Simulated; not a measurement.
Structure data:

```
Ga P
1.0
     3.69992    0.00000    0.00000
     0.00000    3.69992    0.00000
     0.00000    0.00000    5.01446
Ga P
2 2
Direct
  0.00000 0.00000 0.00000
  0.50000 0.50000 0.50000
  0.50000 0.00000 0.25000
  0.00000 0.50000 0.75000
```

> Give a crystallographic description of this input.

Composition: GaP. Its lattice is body-centred tetragonal, its space group I-4m2 (No. 119). Counting shared atoms by their share gives 2 Ga, 2 P, or 4 atoms. Ga bonds to four P in a tetrahedral arrangement at 2.23 Å. Around each P lie four Ga in a tetrahedral arrangement at 2.23 Å. The bonds build a three-dimensional framework.

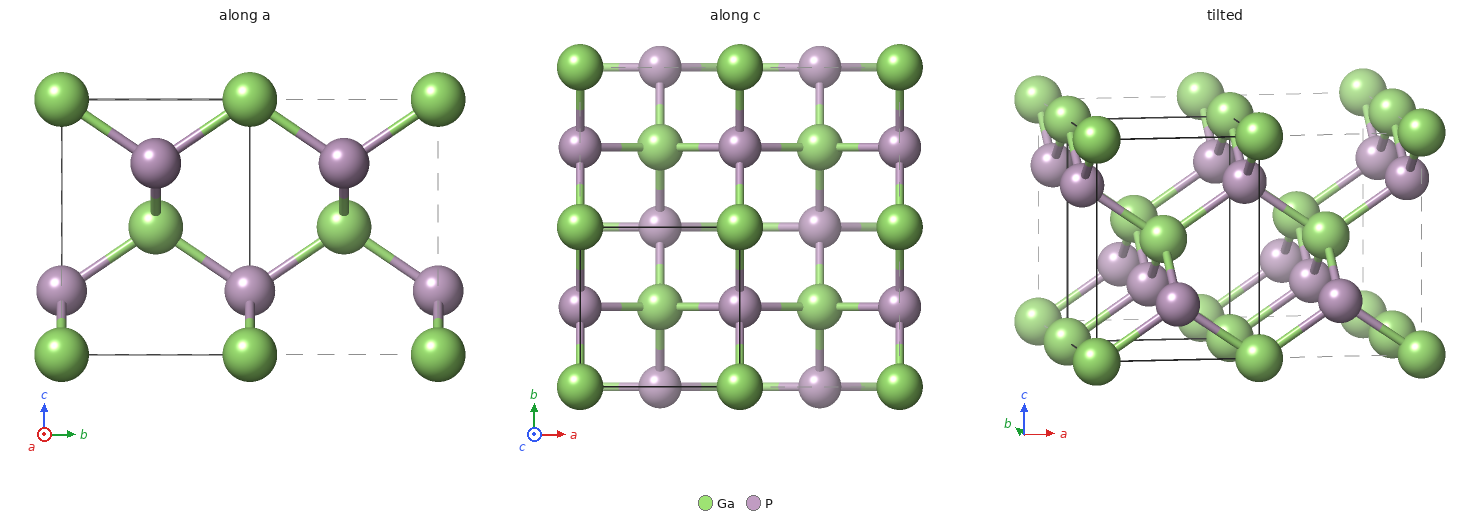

Structure drawing (ball-and-stick), viewed along the a axis, along the c axis and slightly off an axis. The solid box is one conventional unit cell, and 2×2×1 cells are shown. Colours: gallium green, phosphorus pink.

Its origin is a structure as deposited in the Crystallography Open Database. The cell was then strained or its atoms displaced on purpose. It was the input of a calculation with the program.

At this level of theory the run's own cell isn't at rest (compressed, at 21 GPa), so its distances can differ from those at equilibrium, the more so the softer the solid.

Timing: the r2SCAN single point behind this (2 atoms in its input) took 9.2 s of wall time on one thread of Arm Neoverse V2, with a peak memory of 0.41 GiB. The command was `dft run input.yaml --threads 1 --pin off --max-ram 2560MiB --backend cpu --events-out ev --progress --plain --runs-dir out`. The host was shared with other jobs. The program was a development build.
